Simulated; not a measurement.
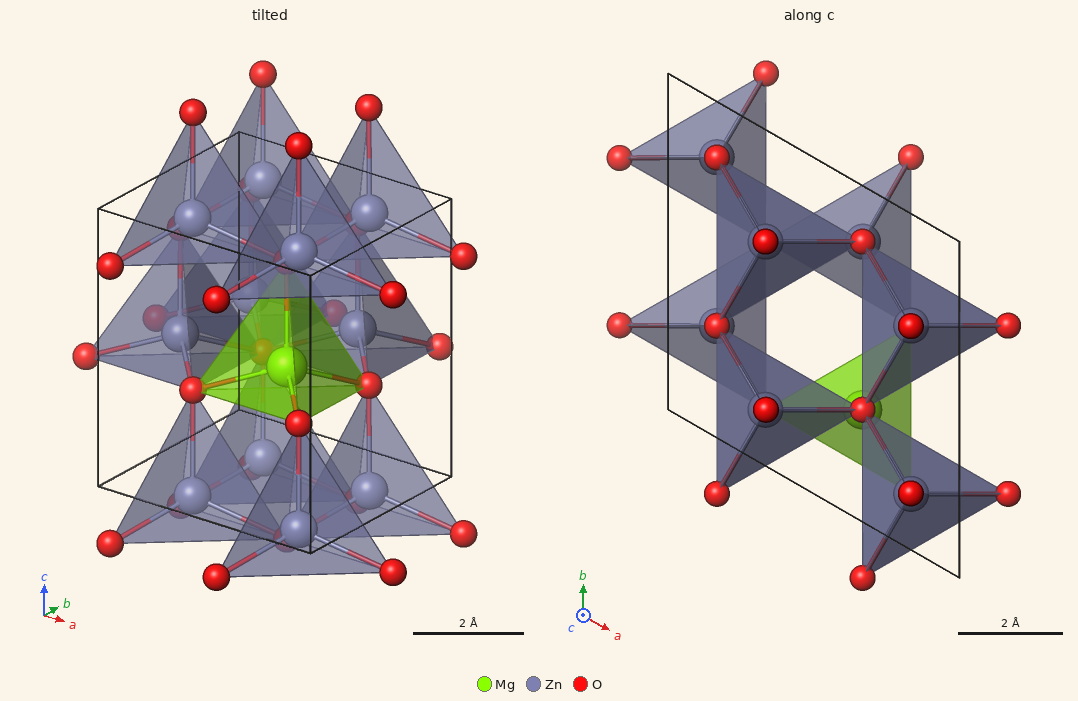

Structure drawing (polyhedral), viewed slightly off an axis and along the c axis. The frame is the conventional unit cell; atoms at its boundary are shown with their periodic copies. Some atoms of the next cells are drawn as well.

MgZn$_{7}$O$_{8}$, space group P3m1 (No. 156), a = 6.478 Å, b = 6.478 Å, c = 5.199 Å, α = 90.00°, β = 90.00°, γ = 120.00°. Origin of the cell: a structure listed in the Materials Project. Earlier steps of the study, as a rule a relaxation of our own, may have changed the cell and positions, so they can lie some per cent off the listed ones. A calculation with the program used it as input.

This one geometry was computed with an electronic-structure code (DFT, plane waves, PAW) at four levels of theory: PBE, HSE06, PBE0 and r2SCAN. It was relaxed beforehand with r2SCAN.

> Which level gives the highest pressure at this volume, and what does that say about its equilibrium volume?

Highest: PBE (5.8 GPa), which points to the largest equilibrium volume. Lowest, with the smallest volume: r2SCAN (0.0 GPa). Levels within 0.5 GPa of each other can't be told apart.

> How does the band gap change with the level of theory?

PBE: a gap of 1.10 eV, direct; r2SCAN: a gap of 1.54 eV, direct; HSE06: a gap of 2.82 eV, direct; PBE0: a gap of 3.50 eV, direct.

> Collect the results in a table.

| level | cutoff (eV) | k-mesh of the run's cell | gap (eV) | pressure (GPa) |
| --- | --- | --- | --- | --- |
| PBE | 420 | 6×6×6 | 1.10 | 5.8 |
| HSE06 | 420 | 6×6×4 | 2.82 | 1.4 |
| PBE0 | 420 | 6×6×4 | 3.50 | 1.2 |
| r2SCAN | 500 | 6×6×6 | 1.54 | 0.0 |

Gaps are taken on the k-mesh, the band path or extra points of each run.

Wall time of the runs with 16 atoms in the input: r2SCAN single point, 12 s; PBE band structure, 16 s; PBE0 single point, 4.8 min; HSE06 single point, 4.8 min. They ran on one NVIDIA H100 GPU, with 2 threads of AMD EPYC 7R13 (Zen 3). The times give a sense of scale, and aren't a controlled comparison. The hosts were shared, so the times are rough. The program was a development build.
